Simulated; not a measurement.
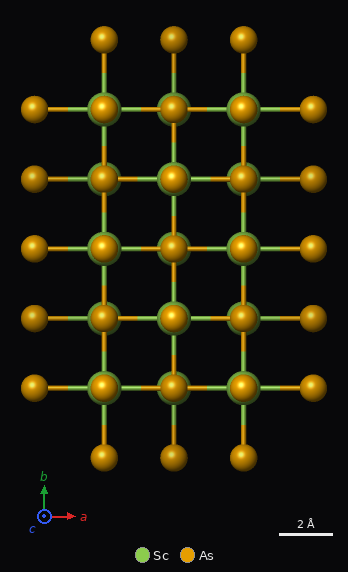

Crystalline ScAs (set up in Fm-3m), before the relaxation. The picture is a ball-and-stick view of the conventional cell (4 times the calculation's cell), repeated 1 × 2 × 1 with one cell outlined, seen along the c axis. Lengths and directions refer to the drawn axes.

Case: relaxed at 5 GPa.

Theory: DFT LDA, scalar-relativistic, plane waves, PAW.

Input
```yaml
crystal:
  lattice:
    - [0.0, 2.6769946464, 2.6769946464]
    - [2.6769946464, 0.0, 2.6769946464]
    - [2.6769946464, 2.6769946464, 0.0]
  atoms:
    - { symbol: Sc, position: [0.0, 0.0, 0.0] }
    - { symbol: As, position: [0.5, 0.5, 0.5] }
basis:
  ecutwfc: 420
kpoints:
  mp_grid: { grid: [14, 14, 14] }
hamiltonian:
  xc: lda
scf:
  occupations: { method: fermi_dirac, width: 0.15 }
output:
  forces: true
  stress: true
  eigenvalues: true
relax:
  adjacent_minimum: "off"
  f_tol: 0.001
  max_steps: 60
  cell: { stress_tol: 0.02, p_target: 5.0 }
```

Launched with:
```bash
dft run input.yaml --threads 1 --pin off --max-ram 1228MiB --backend cpu --events-out ev --progress --plain --runs-dir out
```

What does the optimiser find from here?

Answer. Over 3 accepted moves (4 points after the start) the energy rises by 25.8 meV per cell of the calculation. With the target pressure of 5 GPa, the enthalpy E + pV changes by −28.1 meV per cell of the calculation. All forces vanish by symmetry, so only the cell relaxes. The pressure goes from −0.01 to 4.99 GPa. At 1 point the geometry stayed and the basis and grid were re-selected for the new cell (energy shift of 0.2 meV per cell of the calculation at most each time). No atom moves by more than 0.005 Å relative to the cell. The drawn cell changes as follows: a = b = c 5.354 → 5.272 Å (−1.5 %); the volume changes by −4.5 %. Some distances before and after: Sc1–As2 2.677 → 2.636 Å. The space group stays Fm-3m (No. 225). The run took about 40 core-seconds on a shared host.

After the run, drawn alike:

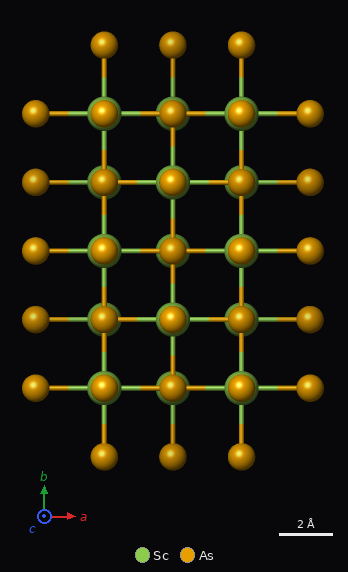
